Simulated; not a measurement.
**Run report: Nb2N, single-point calculation**

System: Nb2N (9 atoms in the cell).
Method: DFT PBE, scalar-relativistic, plane waves, PAW, spin-polarised.

The structure derives from a Materials Project entry. Figures and captions count atoms from 1; the log counts them from 0 in places.

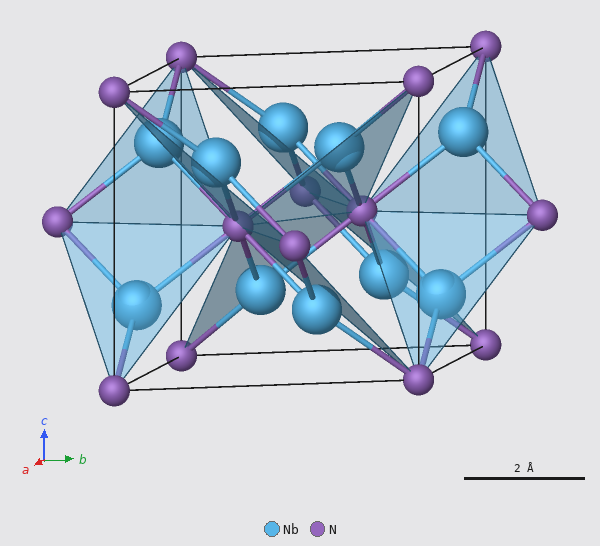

Figure 1. The structure (polyhedral view of the cell of the calculation, seen slightly off an axis; polyhedra are completed across the faces of the cell).

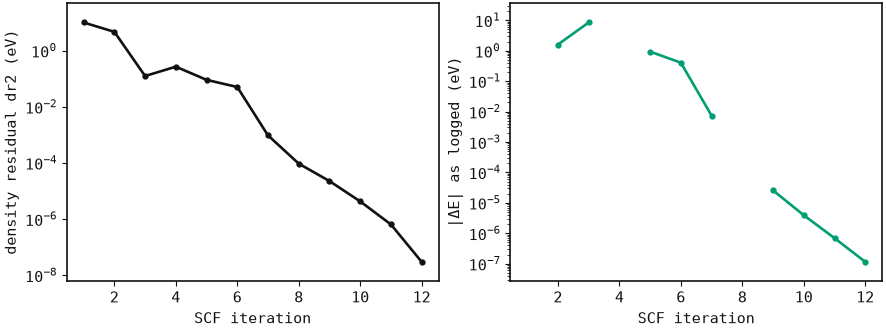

Figure 2. Convergence of the self-consistent field: density residual dr2 and size of the energy change against the SCF iteration. The residual comes down, with one marked jump up, by a factor of about 2, at step 4.

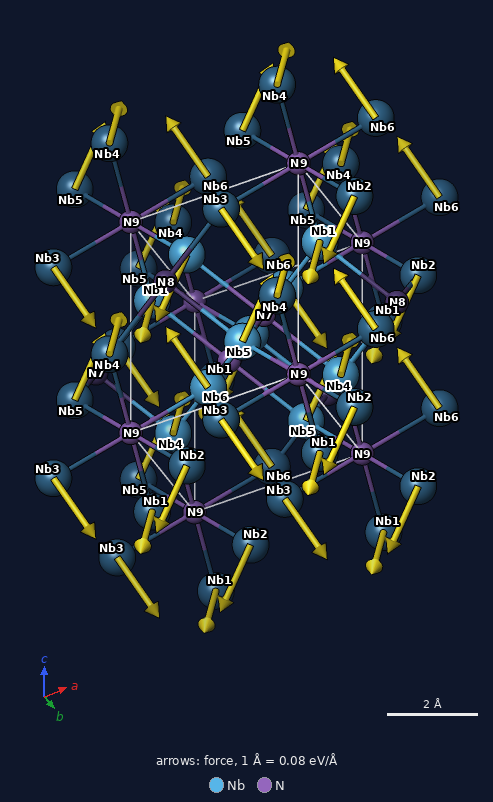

Figure 3. Forces on the atoms as yellow arrows (ball-and-stick view of the cell of the calculation, seen at an oblique angle; neighbours outside the cell are drawn fainter; atoms are numbered from 1 in the order of the input). The largest act on all 6 Nb atoms (0.14 eV/Å). The geometry is not a stationary point of this energy.

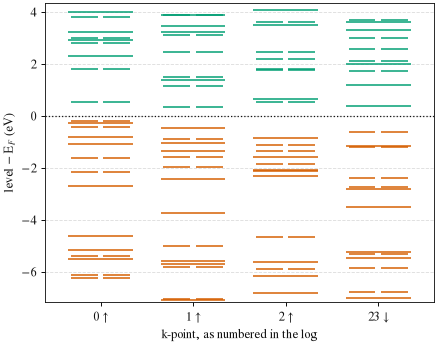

Figure 4. Kohn–Sham levels near the Fermi level (dotted) at the few k-points that the log prints; levels within 0.02 eV of each other stand side by side. The system is metallic on the full mesh.

The input and output of the run follow.

Input file
```yaml
crystal:
  lattice:
    - [5.33466798, 0.0, 0.0]
    - [-2.66733399, 4.6199579914, 0.0]
    - [0.0, 0.0, 5.0121240201]
  atoms:
    - { symbol: Nb, position: [0.0, 0.3341668, 0.75229846] }
    - { symbol: Nb, position: [0.3341668, 0.0, 0.75229846] }
    - { symbol: Nb, position: [0.6658332, 0.6658332, 0.75229846] }
    - { symbol: Nb, position: [0.0, 0.6658332, 0.24770154] }
    - { symbol: Nb, position: [0.6658332, 0.0, 0.24770154] }
    - { symbol: Nb, position: [0.3341668, 0.3341668, 0.24770154] }
    - { symbol: "N", position: [0.66666667, 0.33333333, 0.5] }
    - { symbol: "N", position: [0.33333333, 0.66666667, 0.5] }
    - { symbol: "N", position: [0.0, 0.0, 0.0] }
basis:
  ecutwfc: 420
kpoints:
  mp_grid: { grid: [6, 6, 4] }
hamiltonian:
  xc: pbe
scf:
  occupations: { method: gaussian, width: 0.1 }
  lower_state_search: "off"
output:
  forces: true
  stress: true
  eigenvalues: true
  populations: true
magnetization:
  spin_polarized: true
```

Command:
```bash
dft run input.yaml --threads 2 --pin off --max-ram 5120MiB --backend cpu --events-out ev --progress --plain --runs-dir out
```

The program's output
```
band count auto-derived: 65 (N_el = 93.0; filled up to band 47; 56 by the electrons, moments and atoms)
Engine: dft, x86_64-unknown-linux-gnu
Pseudopotentials: kind: paw
Pseudopotential: Nb, paw, valence charge 13, recommended cutoff 420 eV (normal), Nb.paw
Pseudopotential: N, paw, valence charge 5, recommended cutoff 420 eV (normal), N.paw
Functional definition: PBE
  parameter kappa = 0.804
  parameter beta = 0.06672455060314922
  exchange = pbe_x(kappa = kappa, mu = beta*pi^2/3)
  correlation = pbe_c(beta = beta)
Crystal: 9 atoms, lattice volume = 123.529 Å³
Basis set: ecut = 420 eV, 2387 PW (Γ), exchange–correlation on 72×72×72 points (8 copies of the dense FFT grid, shifted against one another)
Bands: 65, of which v1, the nominal top of the filled ones, is band 47 counted from 1 (46 counted from 0)
Symmetry: 12 space group operations
Space group: P-31m (ITA 162), of the structure as read, at distance tolerance 5.0e-5 Å
k-points: 24 of 144
Non-local potential: Nb, projectors of the file, l = 0: 3, l = 1: 2, l = 2: 2, l = 3: 1
Non-local potential: N, projectors of the file, l = 0: 2, l = 1: 2, l = 2: 1
PAW form: soft (Blöchl's): semilocal exchange-correlation on the pseudo side does not see the compensation charge
PAW one-centre angular grid: Nb, 590 points (default); XC on 64 Gauss nodes
PAW one-centre angular grid: N, 110 points (default); XC on 64 Gauss nodes
Initial density: superposition of atomic densities (chi_scale 0.1, normalization cell, long waves kept (reshape's long-wave potential 0.03 eV rms))
Initial wavefunctions: pseudopotential atomic-orbital guess
Functional: x = pbe(κ = 0.804, μ = 0.2195149727645171), c = pbe(β = 0.06672455060314922)
SCF iter   1: F=—  HF=-28477.168846 eV  |F-HF|=—  |Δ(HF+E_count)|=         —  Δρ=3.94e-2 (↑3.94e-2 ↓3.94e-2)  dr2=1.00e1  dr2_m=0.00e0  M=0.000 μB ∫|m|=0.000 μB  β_m=0.30  ethr=3.10e-3  ⟨swp⟩=5.1  Hψ=5752  notcnv=0  defer=31
preconditioner: auto → Kerker (q_TF=auto, 2.602 Å⁻¹)  [metal: Δε(μ)=0.049 eV  Ē_g=8.621 eV  σ=0.100 eV  W_gap=0.27  n_scr=28 (ndim 8)  ℏωp=22.4 eV  f_vac=0.000  D(μ)=2.62/eV (n_scr^D=20)]
spin=Collinear: Kerker preconditioning applied to the charge; magnetization (m = ρ↑ − ρ↓) channel mixes plain (no charge-response kernel on spin).
SCF iter   2: F=—  HF=-28475.571755 eV  |F-HF|=—  |Δ(HF+E_count)|=    1.60e0  Δρ=2.73e-2 (↑2.73e-2 ↓2.73e-2)  dr2=4.65e0  dr2_m=0.00e0  M=0.000 μB ∫|m|=0.000 μB  β_m=0.56  ethr=3.10e-3  ⟨swp⟩=2.9  Hψ=2468  notcnv=0  defer=271
preconditioner: auto → Resta (q_TF=auto, 2.602 Å⁻¹)  ε∞=8.2  [insulator: Δε(μ)=0.131 eV  Ē_g=8.376 eV  σ=0.100 eV  W_gap=0.53  n_scr=28 (ndim 8)  ℏωp=22.4 eV  f_vac=0.000  D(μ)=2.66/eV (n_scr^D=20)  ε∞_Penn≈8.2]
spin=Collinear: Resta preconditioning applied to the charge; magnetization (m = ρ↑ − ρ↓) channel mixes plain (no charge-response kernel on spin).
SCF iter   3: F=—  HF=-28467.098648 eV  |F-HF|=—  |Δ(HF+E_count)|=    8.47e0  Δρ=4.22e-2 (↑4.22e-2 ↓4.18e-2)  dr2=1.24e-1  dr2_m=1.96e0  M=8.183 μB ∫|m|=8.183 μB  ethr=3.10e-3  ⟨swp⟩=3.0  Hψ=2547  notcnv=0  defer=271
Mixer restart at iter 3: flushing history
SCF iter   4: F=—  HF=-28472.809333 eV  |F-HF|=—  |Δ(HF+E_count)|=         —  Δρ=3.67e-2 (↑3.67e-2 ↓3.30e-2)  dr2=2.67e-1  dr2_m=1.32e0  M=1.455 μB ∫|m|=1.647 μB  β_m=0.56  ethr=1.33e-4  ⟨swp⟩=3.5  Hψ=7018  notcnv=0  defer=534
SCF iter   5: F=—  HF=-28473.744273 eV  |F-HF|=—  |Δ(HF+E_count)|=   9.35e-1  Δρ=1.93e-2 (↑1.93e-2 ↓1.75e-2)  dr2=9.07e-2  dr2_m=3.64e-1  M=0.841 μB ∫|m|=1.004 μB  β_m=0.78  ethr=1.33e-4  ⟨swp⟩=2.5  Hψ=5186  notcnv=0  defer=487
SCF iter   6: F=—  HF=-28474.148396 eV  |F-HF|=—  |Δ(HF+E_count)|=   4.04e-1  Δρ=4.45e-3 (↑4.45e-3 ↓2.67e-3)  dr2=5.03e-2  dr2_m=3.48e-3  M=0.129 μB ∫|m|=0.188 μB  β_m=0.66  ethr=9.75e-5  ⟨swp⟩=2.4  Hψ=5041  notcnv=0  defer=487
SCF iter   7: F=—  HF=-28474.141042 eV  |F-HF|=—  |Δ(HF+E_count)|=   7.35e-3  Δρ=1.36e-3 (↑1.24e-3 ↓1.36e-3)  dr2=9.53e-4  dr2_m=1.68e-3  M=0.074 μB ∫|m|=0.118 μB  β_m=0.83  ethr=5.41e-5  ⟨swp⟩=2.0  Hψ=3882  notcnv=0  defer=487
Mixer restart at iter 7: flushing history
SCF iter   8: F=—  HF=-28474.143673 eV  |F-HF|=—  |Δ(HF+E_count)|=         —  Δρ=1.74e-4 (↑1.74e-4 ↓1.74e-4)  dr2=9.41e-5  dr2_m=0.00e0  M=0.000 μB ∫|m|=0.000 μB  β_m=0.83  ethr=1.02e-6  ⟨swp⟩=4.3  Hψ=3773  notcnv=0  defer=181
SCF iter   9: F=—  HF=-28474.143647 eV  |F-HF|=—  |Δ(HF+E_count)|=   2.57e-5  Δρ=7.13e-5 (↑7.13e-5 ↓7.13e-5)  dr2=2.25e-5  dr2_m=0.00e0  M=0.000 μB ∫|m|=0.000 μB  β_m=0.78  ethr=1.01e-7  ⟨swp⟩=2.4  Hψ=2651  notcnv=0  defer=181
SCF iter  10: F=—  HF=-28474.143643 eV  |F-HF|=—  |Δ(HF+E_count)|=   3.92e-6  Δρ=2.68e-5 (↑2.68e-5 ↓2.68e-5)  dr2=4.25e-6  dr2_m=0.00e0  M=0.000 μB ∫|m|=0.000 μB  β_m=0.71  ethr=2.41e-8  ⟨swp⟩=2.0  Hψ=1809  notcnv=0  defer=181
SCF iter  11: F=—  HF=-28474.143642 eV  |F-HF|=—  |Δ(HF+E_count)|=   6.93e-7  Δρ=1.04e-5 (↑1.04e-5 ↓1.04e-5)  dr2=6.43e-7  dr2_m=0.00e0  M=0.000 μB ∫|m|=0.000 μB  β_m=0.86  ethr=4.57e-9  ⟨swp⟩=2.0  Hψ=1639  notcnv=0  defer=181
SCF iter  12: F=-28474.143642 eV  HF=-28474.143642 eV  |F-HF|=2.27e-8  |Δ(HF+E_count)|=   1.15e-7  Δρ=2.24e-6 (↑2.24e-6 ↓2.24e-6)  dr2=2.99e-8  dr2_m=0.00e0  M=0.000 μB ∫|m|=0.000 μB  ethr=1.08e-10  ⟨swp⟩=8.5  Hψ=7141  notcnv=0
SCF 1 converged in 12 iterations: F = -28474.143642 eV  dr2 = 2.99e-8
  greatest PAW one-centre occupation: 0.998 electrons in one spin orbital (limit 2), on the Nb atom at site 5 (counted from 0), in its partial waves of l = 0
SCF converged after 12 iterations
Magnetization: 0.0000 μB (46.5000 up, 46.5000 down)
Absolute magnetization: 0.0000 μB (∫|ρ↑−ρ↓|)
Spin contamination: 0.0000 ħ² per cell (⟨S²⟩ above its minimum at these occupations)
Per-site moments (μB) at R_I (Å): [(0.0, 0.8961089150729817), (0.0, 0.8961089150729817), (0.0, 0.8961089150729817), (0.0, 0.8961089150729817), (0.0, 0.8961089150729817), (0.0, 0.8961089150729817), (0.0, 0.899333140357278), (0.0, 0.899333140357278), (0.0, 0.8961089150729817)]
Free energy (F): -28474.143642 eV
Harris-Foulkes:  -28474.143642 eV  (|F-HF|=2.27e-8)
Internal energy: -28474.121194 eV  (E = F + TS)
E sigma→0 (E₀):  -28474.132418 eV
Entropy (-TS):   -0.022449 eV (-2.494 meV/atom)
Fermi energy:    18.168408 eV
--- Per-component energies (eV) ---
  E_band       = -346.705628
  E_kinetic    = 2758.778167
  E_local      = -4617.342545  (includes V_loc(G=0)·N_el)
  E_nonlocal   = 845.951181
  E_hartree    = 1436.941548
  E_xc         = -1235.910145
  E_vxc        = -1510.394230  (∫ρ·V_xc dr)
  E_paw        = -18818.664695  (= ΣΔE_a)
  E_vpaw       = -697.583094  (= ΣTr[D̂ρ^β])
  E_aug_tail   = 0.000346  (compensation charges beyond the density's cutoff)
  E_ewald      = -8843.875051
  E_smearing   = -0.022449  (= −TS)
  E_closure    = 0.000000  (closes the sum)
  Σ components = -28474.143642   (vs F -28474.143642, Δ=0.00e0)
--- Forces (eV/Å), atoms counted from 1 ---
  atom   1  Nb     0.03966622    -0.06870390    -0.10984464
  atom   2  Nb    -0.07933243     0.00000000    -0.10984464
  atom   3  Nb     0.03966622     0.06870390    -0.10984464
  atom   4  Nb    -0.03966622     0.06870390     0.10984464
  atom   5  Nb     0.07933243     0.00000000     0.10984464
  atom   6  Nb    -0.03966622    -0.06870390     0.10984464
  atom   7  N      0.00000000    -0.00000000     0.00000000
  atom   8  N      0.00000000     0.00000000     0.00000000
  atom   9  N     -0.00000000     0.00000000     0.00000000
  max |Σ_I F_I| component: 4.16e-17 eV/Å
--- Stress (GPa, compression-positive) ---
       -2.668019       0.000000      -0.000000
        0.000000      -2.668019       0.000000
       -0.000000       0.000000      -3.916230
  P = ⅓ Tr σ = -3.0841 GPa (-30.841 kbar)
--- Band table (eV; the first three rows and the last of 48) ---
  k-point 0 ↑: bands = ["-37.2533", "-37.1075", "-37.0752", "-37.0752", "-37.0741", "-37.0741", "-14.0633", "-13.6801", "-13.4574", "-13.4574", "-13.4510", "-13.4510", "-13.4330", "-13.3087", "-13.3082", "-13.1956", "-13.1956", "-13.1810", "-13.1810", "-12.9060", "-12.9060", "-12.7993", "-12.7993", "-12.7793", "1.5503", "2.5592", "3.2114", "10.8827", "11.9174", "11.9174", "12.0266", "12.0266", "12.6576", "12.7826", "12.7826", "12.9970", "13.5427", "15.4798", "15.9991", "15.9991", "16.5250", "16.5250", "17.0884", "17.3498", "17.7243", "17.7243", "17.8893", "17.9837", "17.9837", "18.6912", "18.6912", "19.9527", "19.9527", "20.4676", "20.9558", "20.9558", "21.1030", "21.1650", "21.1650", "21.3983", "21.9573", "21.9573", "22.1638", "23.2241", "23.2329"]
  k-point 1 ↑: bands = ["-37.2323", "-37.1291", "-37.0763", "-37.0763", "-37.0730", "-37.0730", "-13.9359", "-13.6485", "-13.6485", "-13.6315", "-13.4196", "-13.4196", "-13.4021", "-13.3610", "-13.3583", "-13.1856", "-13.1856", "-13.0417", "-13.0417", "-12.9117", "-12.8816", "-12.8816", "-12.8016", "-12.8016", "1.7999", "2.5787", "2.9787", "11.0650", "11.1227", "11.1227", "12.3598", "12.3598", "12.4489", "12.5985", "13.1634", "13.1634", "14.4183", "15.7457", "16.2006", "16.2006", "16.5715", "16.5715", "16.7990", "17.1300", "17.2802", "17.2802", "17.7013", "18.5063", "18.5063", "19.2949", "19.2949", "19.5588", "19.6521", "19.6521", "20.6384", "20.6384", "21.2754", "21.2754", "21.4064", "21.6101", "22.0293", "22.0293", "22.0544", "22.7073", "23.1830"]
  k-point 2 ↑: bands = ["-37.1836", "-37.1783", "-37.0768", "-37.0768", "-37.0724", "-37.0724", "-13.7316", "-13.7316", "-13.6543", "-13.6325", "-13.5442", "-13.4805", "-13.4805", "-13.4519", "-13.1805", "-13.1648", "-13.1099", "-13.1099", "-12.9888", "-12.9888", "-12.8621", "-12.8621", "-12.7938", "-12.7938", "2.3205", "2.4746", "2.5984", "10.7731", "10.7731", "11.3631", "12.0020", "12.2749", "12.2749", "12.5417", "13.5129", "13.5129", "15.8546", "16.0364", "16.0982", "16.2967", "16.2967", "16.5994", "16.8276", "16.8276", "17.0432", "17.0432", "17.3313", "18.7167", "18.7167", "18.7965", "19.9360", "19.9360", "19.9691", "19.9691", "20.3520", "20.3520", "20.6271", "20.6271", "21.6622", "21.7603", "21.7603", "22.2334", "22.6259", "22.6264", "22.8799"]
  k-point 23 ↓: bands = ["-37.1414", "-37.1414", "-37.1371", "-37.0814", "-37.0801", "-37.0801", "-13.8304", "-13.8304", "-13.6921", "-13.4751", "-13.4320", "-13.4320", "-13.3931", "-13.3040", "-13.3040", "-13.1231", "-13.1036", "-13.1036", "-13.0091", "-13.0091", "-12.9805", "-12.8545", "-12.8415", "-12.8415", "2.4114", "2.4114", "2.5113", "11.1609", "11.3911", "11.3911", "12.3138", "12.3138", "12.6971", "12.8614", "12.8614", "12.9203", "14.6724", "15.3527", "15.4353", "15.4353", "15.7907", "15.7907", "16.9849", "16.9849", "17.0120", "17.5629", "17.5629", "18.5426", "19.3459", "19.8844", "19.8844", "20.1593", "20.2802", "20.2802", "20.7402", "20.7402", "21.1602", "21.1602", "21.4653", "21.7915", "21.8402", "21.8402", "22.5662", "22.5662", "22.6966"]
--- Löwdin populations: 9 sites ---
  site symbol       q [e]    m [muB]
     0     Nb     12.6492     0.0000
     1     Nb     12.6492     0.0000
     2     Nb     12.6492     0.0000
     3     Nb     12.6492     0.0000
     4     Nb     12.6492     0.0000
     5     Nb     12.6492     0.0000
     6      N      5.5564     0.0000
     7      N      5.5564     0.0000
     8      N      5.5413     0.0000
  spilling = 0.004848 (of n_electrons = 93.000000)
```

File populations.tsv
```
# site	symbol	l	j	q_up	q_dn
# orbitals = lowdin
# n_electrons = 93.000000
# spilling = 0.004848
0	Nb	0_4S	-	0.957453	0.957453
0	Nb	0_5S	-	0.306504	0.306504
0	Nb	1_4P	-	2.991701	2.991701
0	Nb	2_4D	-	2.068929	2.068929
1	Nb	0_4S	-	0.957453	0.957453
1	Nb	0_5S	-	0.306504	0.306504
1	Nb	1_4P	-	2.991701	2.991701
1	Nb	2_4D	-	2.068929	2.068929
2	Nb	0_4S	-	0.957453	0.957453
2	Nb	0_5S	-	0.306504	0.306504
2	Nb	1_4P	-	2.991701	2.991701
2	Nb	2_4D	-	2.068929	2.068929
3	Nb	0_4S	-	0.957453	0.957453
3	Nb	0_5S	-	0.306504	0.306504
3	Nb	1_4P	-	2.991701	2.991701
3	Nb	2_4D	-	2.068929	2.068929
4	Nb	0_4S	-	0.957453	0.957453
4	Nb	0_5S	-	0.306504	0.306504
4	Nb	1_4P	-	2.991701	2.991701
4	Nb	2_4D	-	2.068929	2.068929
5	Nb	0_4S	-	0.957453	0.957453
5	Nb	0_5S	-	0.306504	0.306504
5	Nb	1_4P	-	2.991701	2.991701
5	Nb	2_4D	-	2.068929	2.068929
6	N	0_2S	-	0.735523	0.735523
6	N	1_2P	-	2.042672	2.042672
7	N	0_2S	-	0.735523	0.735523
7	N	1_2P	-	2.042672	2.042672
8	N	0_2S	-	0.723313	0.723313
8	N	1_2P	-	2.047340	2.047340
```

Summary

| quantity | value |
| --- | --- |
| outcome | converged |
| space group (tolerance 0.01 Å) | P-31m (162) |
| electrons treated | 93 |
| free energy | −28474.1436 eV |
| Fermi energy | 18.168 eV |
| gap on the k-point mesh | none (metallic) |
| net moment of the cell | 0.00 μB |
| integrated absolute moment | 0.00 μB |
| pressure | −3.08 GPa |
| largest force (length of the vector) | 0.135 eV/Å |
| hardware | 2 threads of Intel Xeon @ 2.50GHz (Skylake/Cascade Lake), 189 GiB of memory available, shared host |
| wall time | 60 s (CPU time 41 s) |
| peak memory | 0.61 GiB |

The program warns: spin is on but no starting moments are given; the state was not tested for a lower one.
